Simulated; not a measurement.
# Fermi surface of CaSi (Cmcm)

```
CELL_PARAMETERS angstrom
2.29500 -5.39750 0.00000
2.29500 5.39750 0.00000
0.00000 0.00000 3.91000
ATOMIC_POSITIONS crystal
Ca 0.64000 0.36000 0.75000
Ca 0.36000 0.64000 0.25000
Si 0.93000 0.07000 0.75000
Si 0.07000 0.93000 0.25000
```

Level of theory: DFT PBE, scalar-relativistic, plane waves, PAW; levels and slopes on a dense k mesh at the converged density. No spin polarisation. Mesh 18×18×20, interpolated with the band slopes. The geometry was not relaxed.

## 1. The sheets

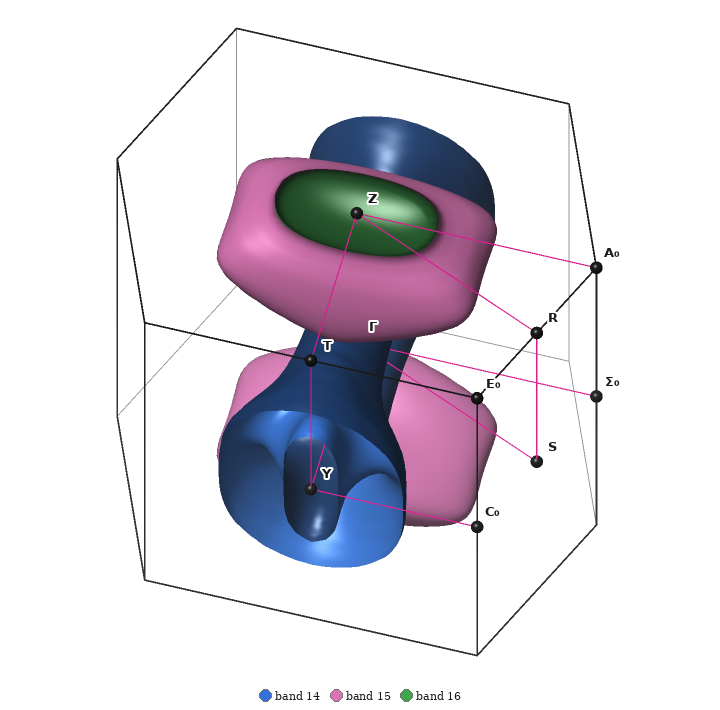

Fermi surface of this crystal. Each colour is one band. The brighter face of a sheet looks towards empty states.

> Describe the Fermi surface sheet by sheet.

Three bands cross the Fermi level; this is a three-dimensional metal.

Band 14: one open hole tube parallel to Γ–Y.
Band 15: one electron pocket centred at Z (8.7 % of the zone).
Band 16: one electron pocket centred at Z (0.43 % of the zone).
A pocket cut by a face of the zone is counted once with the part on the opposite face.

> What does the calculation give for N(E_F) and the Drude plasma frequency?

The density of states at the Fermi level is 1.7 states/eV per primitive cell. The intraband plasma frequencies along the cartesian axes x, y and z of the cell as given are 2.7, 2.0 and 3.0 eV.

## 2. Cuts and bands

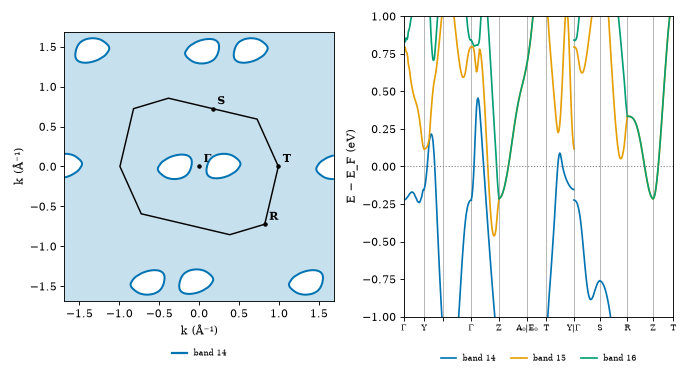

This crystal: cut through the Fermi surface in the plane through Γ, T and S, filled states shaded, and the bands that cross the Fermi level.

> Give each band's level at the labelled points, in eV from the Fermi level.

| band | Γ | Y | T | Z | S | R |
| --- | --- | --- | --- | --- | --- | --- |
| band 14 | −0.22 | −0.15 | below | below | −0.76 | below |
| band 15 | +0.80 | +0.12 | above | −0.21 | above | +0.33 |
| band 16 | +0.84 | above | above | −0.21 | above | +0.33 |

Negative values are filled states; "above" and "below" lie outside the plotted window.

## 3. Weight on the atoms

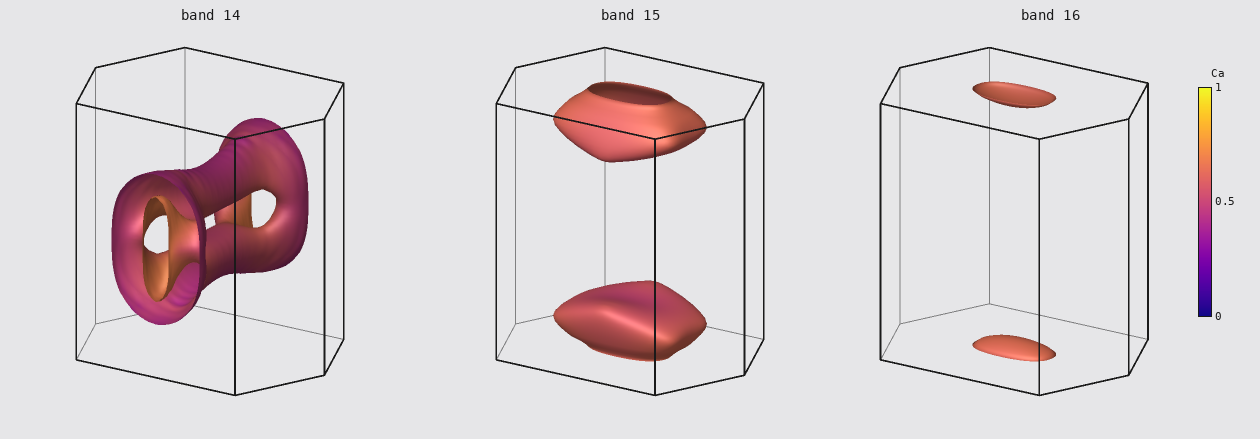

Fermi surface of this crystal, coloured by the weight of the states on Ca (Voronoi cells).

> On which elements do the states at the Fermi level lie?

Band 14: Ca (57 %) and Si (43 %). Band 15: Ca (60 %) and Si (40 %). Band 16: Ca (64 %) and Si (36 %).

## 4. Speeds

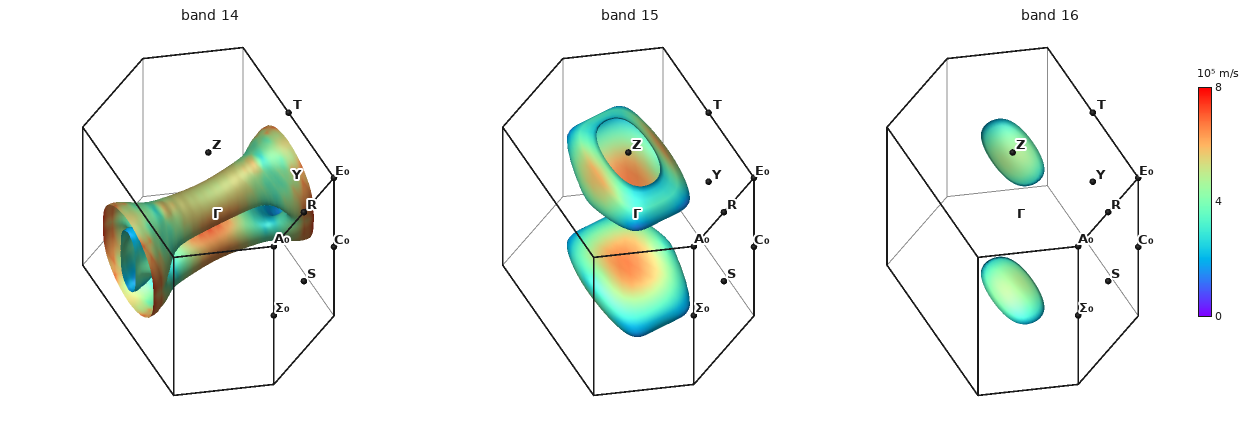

Fermi surface of this crystal, coloured by the Fermi speed.

> Give the range and mean of the Fermi speed for each band.

Band 14: 2.0 to 6.6 × 10⁵ m/s over most of the sheet, 4.1 × 10⁵ m/s on average over states. Band 15: 1.8 to 6.5 × 10⁵ m/s over most of the sheet, 3.4 × 10⁵ m/s on average over states. Band 16: 2.3 to 4.8 × 10⁵ m/s over most of the sheet, 3.8 × 10⁵ m/s on average over states.

Necks and pockets thinner than about two mesh steps aren't resolved, so separate pockets may in truth be joined.

Time for the whole run: 110 s on 1 thread of Arm Neoverse V1, with other jobs on the host, peak memory 1.2 GiB.
